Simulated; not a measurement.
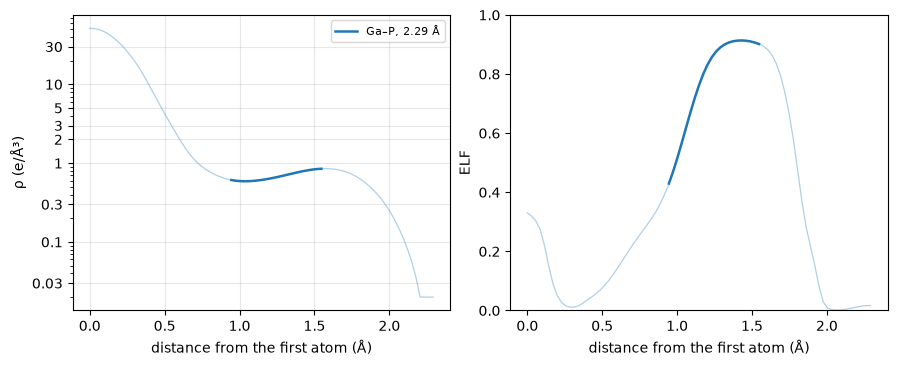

Figure 1: GaP. Valence pseudo-density and electron localisation function along straight lines between neighbouring atoms. Thin, pale parts lie inside the atomic spheres.

Space group P6₃mc; a cell that goes back to a database of computed crystals (as listed there, or changed since), not necessarily the ambient phase.

Method: Kohn-Sham DFT of a periodic cell, RPBE with D3(BJ), built-in PAW.

In a PAW calculation such maps are meaningful between the atoms, not at the nuclei.

> What can be read from the curves?

Ga–P (2.29 Å): ρ is about 0.61 e/Å³ halfway; the ELF peaks at about 0.90 in the valence shell of P, 0.9 Å from its nucleus, and is about 0.75 at the midpoint.

Run time: the RPBE+D3(BJ) cell relaxation behind this (4 atoms in its input) took 13 s of wall time on 2 threads of Arm Neoverse V2, with a peak memory of 0.34 GiB. The host was shared with other jobs. The program was a development build.
